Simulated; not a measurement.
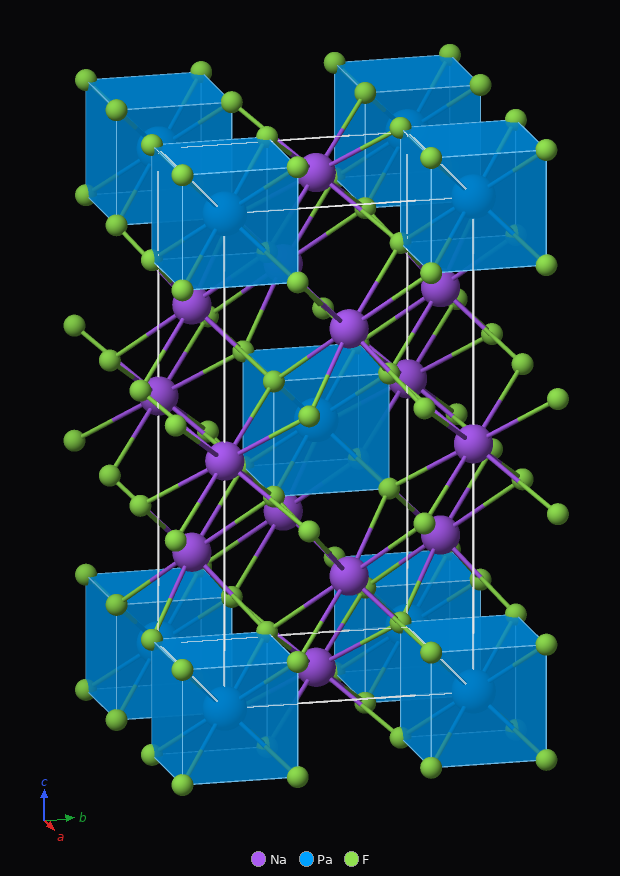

The crystal in a polyhedral representation, seen slightly off an axis. One conventional unit cell is framed, with atoms on its boundary repeated. Some atoms of the next cells are drawn as well.

Na3PaF8, space group I4/mmm (No. 139), a = 5.539 Å, b = 5.539 Å, c = 11.034 Å, α = 90.00°, β = 90.00°, γ = 90.00°. Starting structure: a structure as deposited in the Crystallography Open Database. Earlier steps of the study may have refined or changed the cell and positions. It went into a calculation with the program.

This one geometry was computed with an electronic-structure code (DFT, plane waves, PAW) at five levels of theory: PBE with spin-orbit coupling, LDA, PBEsol, PBE and r2SCAN.

### Which level gives the highest pressure at this volume, and what does that say about its equilibrium volume?

Highest: PBE with spin-orbit coupling (-0.2 GPa) and PBE (0.0 GPa), which points to the largest equilibrium volume. Lowest, with the smallest volume: LDA (-6.8 GPa). Levels within 0.5 GPa of each other can't be told apart.

### How does the band gap change with the level of theory?

PBE with spin-orbit coupling: a gap of 4.09 eV on the k-mesh; LDA: a gap of 4.22 eV on the k-mesh; PBEsol: a gap of 4.25 eV on the k-mesh; PBE: a gap of 4.25 eV, indirect; r2SCAN: a gap of 4.80 eV on the k-mesh.

### Collect the results in a table.

| level | cutoff (eV) | k-mesh of the run's cell | gap (eV) | pressure (GPa) |
| --- | --- | --- | --- | --- |
| PBE with spin-orbit coupling | 420 | 6×6×6 | 4.09 | -0.2 |
| LDA | 420 | 6×6×6 | 4.22 | -6.8 |
| PBEsol | 420 | 6×6×6 | 4.25 | -3.0 |
| PBE | 420 | 6×6×6 | 4.25 | 0.0 |
| r2SCAN | 500 | 6×6×6 | 4.80 | -3.1 |

Gaps are taken on the k-mesh, the band path or extra points of each run.

Wall-clock times with 12 atoms in the input: LDA single point, 4.6 s; PBEsol single point, 4.9 s; PBE single point, 18 s; r2SCAN single point, 19 s; PBE single point with spin-orbit coupling, 32 s. They ran on 8 threads (processor not recorded). This isn't a like-for-like benchmark. The program was a development build.
